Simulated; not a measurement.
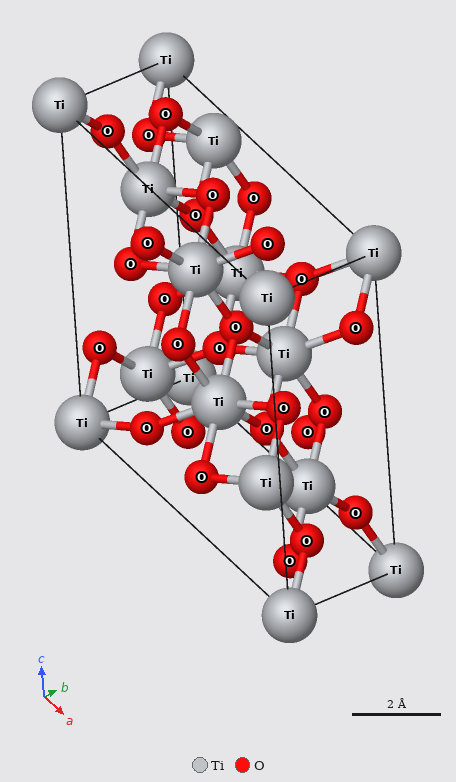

Figure 1. The structure as given in the input (ball-and-stick view of the cell of the calculation, seen slightly off an axis).

**TiO2: single-point calculation**

System: TiO2 (I4₁/amd, 30 atoms in the cell).
Method: DFT PBE, scalar-relativistic, plane waves, PAW, no spin polarisation.

The structure derives from a Materials Project entry. It belongs to a series of runs on one base structure; here: the perfect crystal in a cell of 30 atoms.

### The input
```yaml
crystal:
  lattice:
    - [-1.8996000593, -5.6988001778, 4.8488720583]
    - [-5.6988001778, 1.8996000593, -4.8488720583]
    - [5.6988001778, -1.8996000593, -4.8488720583]
  atoms:
    - { symbol: Ti, position: [0.4, 0.8, 0.6] }
    - { symbol: Ti, position: [0.0, 0.0, 0.0] }
    - { symbol: Ti, position: [0.2, 0.4, 0.8] }
    - { symbol: Ti, position: [0.8, 0.6, 0.2] }
    - { symbol: Ti, position: [0.6, 0.2, 0.4] }
    - { symbol: Ti, position: [0.5, 0.25, 0.75] }
    - { symbol: Ti, position: [0.1, 0.45, 0.15] }
    - { symbol: Ti, position: [0.3, 0.85, 0.95] }
    - { symbol: Ti, position: [0.9, 0.05, 0.35] }
    - { symbol: Ti, position: [0.7, 0.65, 0.55] }
    - { symbol: O, position: [0.5, 0.043518464, 0.543518464] }
    - { symbol: O, position: [0.1, 0.243518464, 0.943518464] }
    - { symbol: O, position: [0.3, 0.643518464, 0.743518464] }
    - { symbol: O, position: [0.9, 0.843518464, 0.143518464] }
    - { symbol: O, position: [0.7, 0.443518464, 0.343518464] }
    - { symbol: O, position: [0.4, 0.593518464, 0.393518464] }
    - { symbol: O, position: [1.0, 0.793518464, 0.793518464] }
    - { symbol: O, position: [0.2, 0.193518464, 0.593518464] }
    - { symbol: O, position: [0.8, 0.393518464, 0.993518464] }
    - { symbol: O, position: [0.6, 0.993518464, 0.193518464] }
    - { symbol: O, position: [0.5, 0.456481536, 0.956481536] }
    - { symbol: O, position: [0.1, 0.656481536, 0.356481536] }
    - { symbol: O, position: [0.3, 0.056481536, 0.156481536] }
    - { symbol: O, position: [0.9, 0.256481536, 0.556481536] }
    - { symbol: O, position: [0.7, 0.856481536, 0.756481536] }
    - { symbol: O, position: [0.8, 0.806481536, 0.406481536] }
    - { symbol: O, position: [0.4, 0.006481536, 0.806481536] }
    - { symbol: O, position: [0.6, 0.406481536, 0.606481536] }
    - { symbol: O, position: [0.2, 0.606481536, 0.006481536] }
    - { symbol: O, position: [0.0, 0.206481536, 0.206481536] }
basis:
  ecutwfc: 420
  xc_grid: 2
kpoints:
  mp_grid: { grid: [2, 2, 2], shift: [0.5, 0.5, 0.5] }
hamiltonian:
  xc: pbe
scf:
  occupations: { method: gaussian, width: 0.02 }
output:
  forces: true
  stress: true
  eigenvalues: true
  write_density: true
  write_potential: true
  elf: true
  volumetric_format: npy
```

Hardware: 8 threads of Arm Neoverse V1, 24 GiB of memory available, shared host.

Launch command:
```bash
dft run input.yaml --threads 8 --pin off --max-ram 16384MiB --backend cpu --events-out ev --progress --plain --runs-dir out
```

### Log
```
Engine: dft, aarch64-unknown-linux-gnu
Pseudopotentials: kind: paw
Pseudopotential: Ti, paw, valence charge 12, recommended cutoff 420 eV (normal), Ti.paw
Pseudopotential: O, paw, valence charge 6, recommended cutoff 420 eV (normal), O.paw
Functional definition: PBE
  parameter kappa = 0.804
  parameter beta = 0.06672455060314922
  exchange = pbe_x(kappa = kappa, mu = beta*pi^2/3)
  correlation = pbe_c(beta = beta)
Crystal: 30 atoms, lattice volume = 349.941 Å³
Basis set: ecut = 420 eV, 6805 PW (Γ), exchange–correlation on 108×108×108 points (8 copies of the dense FFT grid, shifted against one another)
Bands: 150, of which v1, the nominal top of the filled ones, is band 120 counted from 1 (119 counted from 0)
Symmetry: 40 space group operations
Space group: I41/amd (ITA 141), of the structure as read, at distance tolerance 7.0e-5 Å
k-points: 3 of 8
Non-local potential: Ti, projectors of the file, l = 0: 3, l = 1: 2, l = 2: 3, l = 3: 1
Non-local potential: O, projectors of the file, l = 0: 2, l = 1: 2, l = 2: 1
PAW form: soft (Blöchl's): semilocal exchange-correlation on the pseudo side does not see the compensation charge
PAW one-centre angular grid: Ti, 590 points (default); XC on 64 Gauss nodes
PAW one-centre angular grid: O, 110 points (default); XC on 64 Gauss nodes
Initial density: superposition of atomic densities (neutral atoms: chi_scale 0, normalization atom), corrected by the library's trained network
Initial wavefunctions: pseudopotential atomic-orbital guess
Functional: x = pbe(κ = 0.804, μ = 0.2195149727645171), c = pbe(β = 0.06672455060314922)
SCF iter   1: F=—  HF=-36387.476742 eV  |F-HF|=—  |Δ(HF+E_count)|=         —  Δρ=3.28e-3  dr2=1.19e-2  ethr=1.77e-3  ⟨swp⟩=4.7  Hψ=1642  notcnv=0  defer=16
preconditioner: auto → Resta (q_TF=auto, 2.562 Å⁻¹)  ε∞=8.0  [insulator: Δε(μ)=2.326 eV  Ē_g=9.506 eV  σ=0.020 eV  W_gap=1.00  n_scr=102 (ndim 8)  ℏωp=25.1 eV  f_vac=0.108  D(μ)=0.00/eV (n_scr^D=0)  ε∞_Penn≈8.0]
SCF iter   2: F=—  HF=-36387.483505 eV  |F-HF|=—  |Δ(HF+E_count)|=   6.76e-3  Δρ=1.78e-3  dr2=3.68e-3  ethr=4.97e-6  ⟨swp⟩=2.0  Hψ=727  notcnv=0  defer=69
SCF iter   3: F=—  HF=-36387.486315 eV  |F-HF|=—  |Δ(HF+E_count)|=   2.81e-3  Δρ=8.85e-4  dr2=1.44e-3  ethr=1.53e-6  ⟨swp⟩=2.0  Hψ=597  notcnv=0  defer=69
SCF iter   4: F=—  HF=-36387.487143 eV  |F-HF|=—  |Δ(HF+E_count)|=   8.28e-4  Δρ=1.42e-4  dr2=5.37e-5  ethr=6.00e-7  ⟨swp⟩=2.0  Hψ=555  notcnv=0  defer=69
SCF iter   5: F=—  HF=-36387.486920 eV  |F-HF|=—  |Δ(HF+E_count)|=   2.23e-4  Δρ=5.33e-5  dr2=7.62e-6  ethr=2.24e-8  ⟨swp⟩=2.0  Hψ=617  notcnv=0  defer=69
SCF iter   6: F=—  HF=-36387.486925 eV  |F-HF|=—  |Δ(HF+E_count)|=   5.02e-6  Δρ=1.34e-5  dr2=4.43e-7  ethr=3.18e-9  ⟨swp⟩=2.0  Hψ=601  notcnv=0  defer=69
SCF iter   7: F=-36387.486926 eV  HF=-36387.486926 eV  |F-HF|=2.95e-8  |Δ(HF+E_count)|=   1.10e-6  Δρ=3.17e-6  dr2=2.42e-8  ethr=4.17e-11  ⟨swp⟩=13.7  Hψ=2996  notcnv=0
SCF 1 converged in 7 iterations: F = -36387.486926 eV  dr2 = 2.42e-8
  greatest PAW one-centre occupation: 0.999 electrons in one spin orbital (limit 2), on the Ti atom at site 9 (counted from 0), in its partial waves of l = 0
```

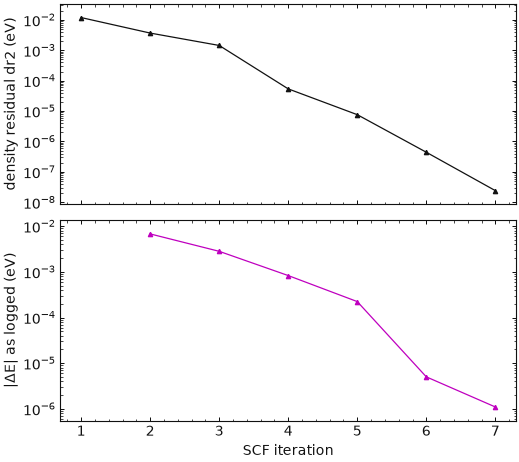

Figure 2. Convergence of the self-consistent field: density residual dr2 and size of the energy change against the SCF iteration. The residual falls at every step.

```
SCF converged after 7 iterations
Free energy (F): -36387.486926 eV
Harris-Foulkes:  -36387.486926 eV  (|F-HF|=2.95e-8)
Internal energy: -36387.486926 eV  (E = F + TS)
E sigma→0 (E₀):  -36387.486926 eV
Fermi energy:    8.031125 eV
--- Per-component energies (eV) ---
  E_band       = -2356.416568
  E_kinetic    = 6224.373504
  E_local      = -18080.328016  (includes V_loc(G=0)·N_el)
  E_nonlocal   = 981.821983
  E_hartree    = 7005.212413
  E_xc         = -2460.519394
  E_vxc        = -3115.629132  (∫ρ·V_xc dr)
  E_paw        = -13608.655040  (= ΣΔE_a)
  E_vpaw       = -2377.134821  (= ΣTr[D̂ρ^β])
  E_aug_tail   = 0.050776  (compensation charges beyond the density's cutoff)
  E_ewald      = -16449.443150
  E_smearing   = -0.000000  (= −TS)
  E_closure    = -0.000000  (closes the sum)
  Σ components = -36387.486926   (vs F -36387.486926, Δ=0.00e0)
--- Forces (eV/Å), atoms counted from 1 ---
  atom   1  Ti     0.00000000    -0.00000000    -0.00000000
  atom   2  Ti     0.00000000    -0.00000000    -0.00000000
  atom   3  Ti     0.00000000    -0.00000000    -0.00000000
  atom   4  Ti     0.00000000    -0.00000000    -0.00000000
  atom   5  Ti     0.00000000    -0.00000000    -0.00000000
  atom   6  Ti    -0.00000000     0.00000000     0.00000000
  atom   7  Ti    -0.00000000     0.00000000     0.00000000
  atom   8  Ti    -0.00000000     0.00000000     0.00000000
  atom   9  Ti    -0.00000000     0.00000000     0.00000000
  atom  10  Ti    -0.00000000     0.00000000     0.00000000
  atom  11  O     -0.00000000     0.00000000    -0.00171286
  atom  12  O     -0.00000000     0.00000000    -0.00171286
  atom  13  O     -0.00000000     0.00000000    -0.00171286
  atom  14  O     -0.00000000     0.00000000    -0.00171286
  atom  15  O     -0.00000000     0.00000000    -0.00171286
  atom  16  O     -0.00000000     0.00000000    -0.00171286
  atom  17  O     -0.00000000     0.00000000    -0.00171286
  atom  18  O     -0.00000000     0.00000000    -0.00171286
  atom  19  O     -0.00000000     0.00000000    -0.00171286
  atom  20  O     -0.00000000     0.00000000    -0.00171286
  atom  21  O      0.00000000    -0.00000000     0.00171286
  atom  22  O      0.00000000    -0.00000000     0.00171286
  atom  23  O      0.00000000    -0.00000000     0.00171286
  atom  24  O      0.00000000    -0.00000000     0.00171286
  atom  25  O      0.00000000    -0.00000000     0.00171286
  atom  26  O      0.00000000    -0.00000000     0.00171286
  atom  27  O      0.00000000    -0.00000000     0.00171286
  atom  28  O      0.00000000    -0.00000000     0.00171286
  atom  29  O      0.00000000    -0.00000000     0.00171286
  atom  30  O      0.00000000    -0.00000000     0.00171286
  max |Σ_I F_I| component: 8.67e-19 eV/Å
--- Stress (GPa, compression-positive) ---
        0.007624       0.000000       0.000000
       -0.000000       0.007624      -0.000000
        0.000000      -0.000000       0.040239
  P = ⅓ Tr σ = 0.0185 GPa (0.185 kbar)
--- Band table (eV) ---
  k-point 0: bands = ["-49.4181", "-49.4181", "-49.4181", "-49.4181", "-49.4012", "-49.4012", "-49.3891", "-49.3891", "-49.3891", "-49.3891", "-25.8331", "-25.8331", "-25.8331", "-25.8331", "-25.8326", "-25.8326", "-25.7428", "-25.7428", "-25.7428", "-25.7428", "-25.7005", "-25.7005", "-25.6714", "-25.6714", "-25.6714", "-25.6714", "-25.6222", "-25.6222", "-25.6222", "-25.6222", "-25.5799", "-25.5799", "-25.5799", "-25.5799", "-25.5508", "-25.5508", "-25.5424", "-25.5424", "-25.5424", "-25.5424", "-10.1028", "-10.1028", "-10.1028", "-10.1028", "-9.3978", "-9.3978", "-9.3978", "-9.3978", "-9.3478", "-9.3478", "-9.3478", "-9.3478", "-9.2608", "-9.2608", "-9.0630", "-9.0630", "-9.0630", "-9.0630", "-8.9542", "-8.9542", "2.4453", "2.4453", "2.4453", "2.4453", "2.7719", "2.7719", "2.8134", "2.8134", "3.0926", "3.0926", "3.0926", "3.0926", "3.2921", "3.2921", "3.3231", "3.3231", "3.3231", "3.3231", "3.5274", "3.5274", "3.5274", "3.5274", "4.1109", "4.1109", "4.1825", "4.1825", "4.1825", "4.1825", "4.5565", "4.5565", "4.5565", "4.5565", "4.9802", "4.9802", "4.9802", "4.9802", "5.3988", "5.3988", "5.3988", "5.3988", "5.4246", "5.4246", "5.5616", "5.5616", "5.5616", "5.5616", "5.9801", "5.9801", "5.9801", "5.9801", "6.3219", "6.3219", "6.3219", "6.3219", "6.5273", "6.5273", "6.5273", "6.5273", "6.7308", "6.7308", "9.9359", "9.9359", "9.9359", "9.9359", "10.1780", "10.1780", "10.1780", "10.1780", "10.3774", "10.3774", "10.3774", "10.3774", "10.4299", "10.4299", "10.4673", "10.4673", "10.5960", "10.5960", "10.5960", "10.5960", "10.6867", "10.6867", "10.6867", "10.6867", "11.1616", "11.1616", "11.1616", "11.1616", "11.7558", "11.7558"]
  k-point 1: bands = ["-49.4269", "-49.4160", "-49.4136", "-49.4060", "-49.4056", "-49.4024", "-49.3984", "-49.3904", "-49.3902", "-49.3814", "-25.8680", "-25.8566", "-25.8503", "-25.8260", "-25.7985", "-25.7798", "-25.7587", "-25.7568", "-25.7300", "-25.6962", "-25.6958", "-25.6906", "-25.6797", "-25.6705", "-25.6682", "-25.6633", "-25.6620", "-25.6526", "-25.6422", "-25.6155", "-25.5916", "-25.5796", "-25.5785", "-25.5720", "-25.5682", "-25.5640", "-25.5478", "-25.5360", "-25.5242", "-25.5117", "-10.3663", "-10.0561", "-9.9476", "-9.7920", "-9.7155", "-9.5553", "-9.4407", "-9.3911", "-9.3434", "-9.3128", "-9.3128", "-9.2327", "-9.1832", "-9.1195", "-9.1126", "-9.0924", "-9.0725", "-9.0503", "-9.0311", "-8.9497", "2.3877", "2.4252", "2.4688", "2.6315", "2.6449", "2.6712", "2.7153", "2.8490", "2.8949", "3.0627", "3.0639", "3.0715", "3.2463", "3.3093", "3.3241", "3.4417", "3.4558", "3.4634", "3.5680", "3.6425", "3.6754", "3.9513", "3.9689", "4.0457", "4.0462", "4.2617", "4.2640", "4.3271", "4.4127", "4.4396", "4.5449", "4.5999", "4.7199", "4.8936", "4.9387", "4.9734", "5.0434", "5.0623", "5.1600", "5.1682", "5.5230", "5.6361", "5.6716", "5.6948", "5.8349", "5.8785", "5.9011", "5.9504", "6.0171", "6.1311", "6.1391", "6.2086", "6.2755", "6.3931", "6.4038", "6.4375", "6.6875", "6.7114", "6.7995", "6.8718", "9.7716", "9.8882", "9.9384", "9.9604", "10.0210", "10.0853", "10.1331", "10.2160", "10.2397", "10.3188", "10.3232", "10.4003", "10.4118", "10.4571", "10.4677", "10.4832", "10.5518", "10.5625", "10.5855", "10.5909", "10.6904", "10.7227", "11.0022", "11.0116", "11.2841", "11.2877", "11.3055", "11.3514", "11.4187", "11.5283"]
  k-point 2: bands = ["-49.4233", "-49.4138", "-49.4138", "-49.4138", "-49.4138", "-49.3914", "-49.3914", "-49.3914", "-49.3914", "-49.3867", "-25.8401", "-25.8401", "-25.8401", "-25.8401", "-25.8201", "-25.7750", "-25.7750", "-25.7750", "-25.7750", "-25.6874", "-25.6874", "-25.6874", "-25.6874", "-25.6664", "-25.6664", "-25.6469", "-25.6469", "-25.6469", "-25.6469", "-25.5813", "-25.5813", "-25.5756", "-25.5756", "-25.5756", "-25.5756", "-25.5690", "-25.5375", "-25.5375", "-25.5375", "-25.5375", "-10.4199", "-9.8607", "-9.8607", "-9.8607", "-9.8607", "-9.6664", "-9.4850", "-9.2633", "-9.2633", "-9.2633", "-9.2633", "-9.1885", "-9.1885", "-9.1885", "-9.1885", "-9.1868", "-9.0175", "-9.0175", "-9.0175", "-9.0175", "2.4392", "2.4392", "2.4392", "2.4392", "2.7664", "2.7664", "2.7664", "2.7664", "3.2342", "3.2342", "3.2434", "3.2482", "3.2482", "3.2482", "3.2482", "3.4048", "3.4224", "3.4224", "3.4224", "3.4224", "3.6803", "3.6803", "3.6803", "3.6803", "4.1617", "4.1617", "4.1617", "4.1617", "4.5876", "4.5876", "4.5876", "4.5876", "4.9944", "4.9944", "5.0641", "5.0641", "5.0641", "5.0641", "5.3280", "5.3280", "5.3280", "5.3280", "5.3884", "5.8920", "5.9184", "5.9184", "5.9393", "5.9393", "5.9393", "5.9393", "6.3804", "6.3804", "6.3804", "6.3804", "6.6110", "6.6110", "6.6110", "6.6110", "6.7617", "6.7617", "9.1903", "9.6623", "10.0044", "10.0044", "10.0044", "10.0044", "10.1373", "10.1373", "10.1373", "10.1373", "10.4741", "10.4741", "10.4741", "10.4741", "10.5867", "10.5867", "10.5867", "10.5867", "10.7525", "10.7525", "11.1229", "11.1229", "11.1229", "11.1229", "11.1666", "11.1666", "11.2626", "11.2626", "11.2626", "11.2626"]
```

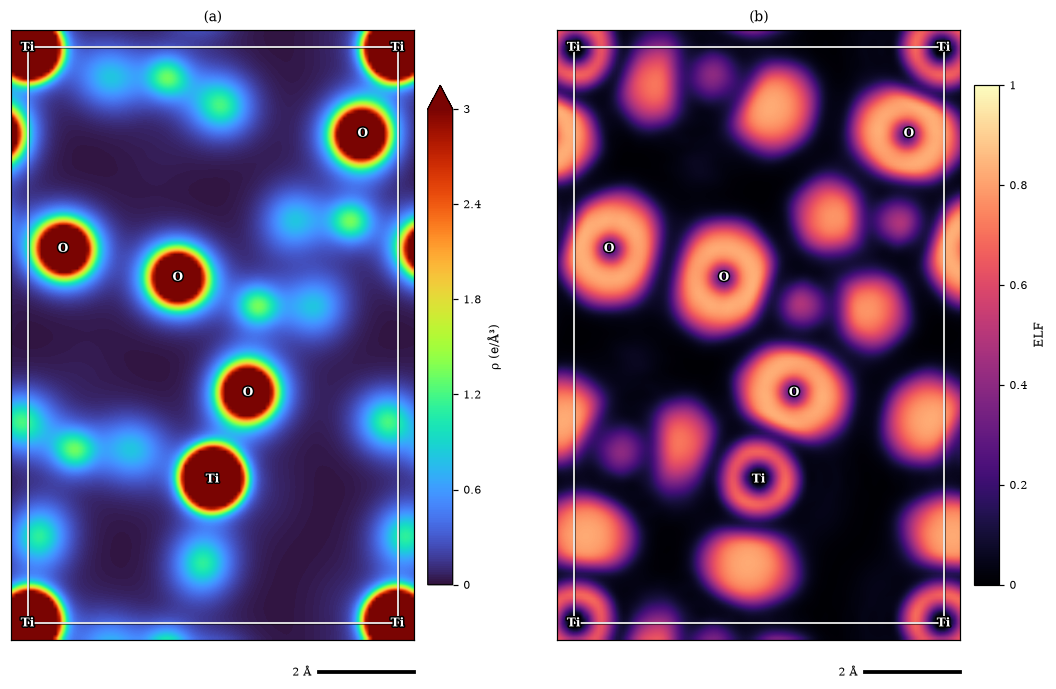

Figure 3. (a) valence charge density (pseudo); (b) electron localisation function on the (011) plane of the calculation cell. The section cuts through Ti and O sites. Ti–O (1.95 Å): ρ at the midpoint is about 0.72 e/Å³; the ELF is about 0.20 at the midpoint. Away from the nuclei the density in this plane falls to 0.02 e/Å³ at its lowest. The strong features right at Ti lie inside the PAW spheres (semicore, d or f shells) and say nothing about bonding. The plotted fields are those of the smooth pseudo-waves, so they aren't physical inside the PAW spheres.

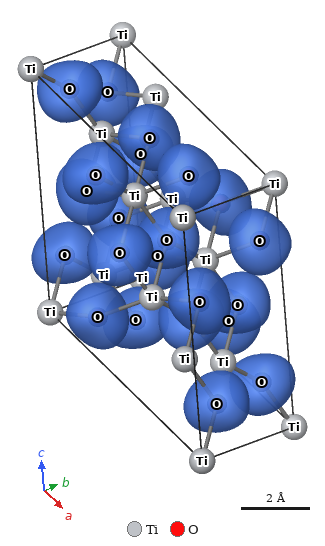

Figure 4. Isosurface of the ELF at 0.6 (blue), seen slightly off an axis. Core shells and regions of very low density are left out. Sticks mark near contacts. The outline is the calculation cell. Values along some short contacts: Ti–O (1.95 Å): the ELF is about 0.20 at the midpoint. Ti–O (2.00 Å): the ELF is about 0.20 at the midpoint.

### Summary

| quantity | value |
| --- | --- |
| outcome | converged |
| space group (tolerance 0.01 Å) | I4₁/amd (141) |
| electrons treated | 240 |
| free energy | −36387.4869 eV |
| Fermi energy | 8.031 eV |
| gap on the k-point mesh | 2.32 eV |
| pressure | 0.02 GPa |
| largest force (length of the vector) | 0.002 eV/Å |
| wall time | 3.7 s (CPU time 21 s) |
| peak memory | 1 GiB |
